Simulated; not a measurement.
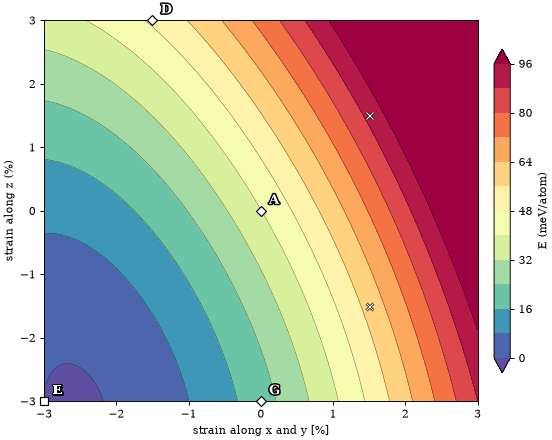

BaScO₂F (P4/mmm, No. 123; 5 atoms in the cell). 
- The cell is strained homogeneously, by one strain along x and y and another along z, with fractional coordinates fixed (x along [1 0 0], z along [0 0 1] of the conventional cell).
- The first coordinate is: strain along x and y; the second: strain along z.
- Grid: 5 × 5 points. At 2 points there is no value.
- All energies are given in meV/atom relative to the lowest grid point.
- The reference cell is the one listed in the database, not relaxed at this level.
- Level of theory: DFT LDA, scalar-relativistic, plane waves, PAW. Settings: cutoff 420 eV, k-mesh 6×6×6, gaussian smearing 0.05 eV, no spin polarisation.

Drawn: filled contours, crosses at grid points without a value, one colour for all values above the top of the scale, lettered points. Between grid points the surface is interpolated.

### Is D the lowest point of the computed grid?

No. D lies 49 meV/atom above the lowest grid point, which is at strain along x and y = −3.0 %, strain along z = −3.0 %.

### Rank the lettered points by energy, lowest first.

E (0 meV/atom), G (21 meV/atom), A (40 meV/atom), D (49 meV/atom).
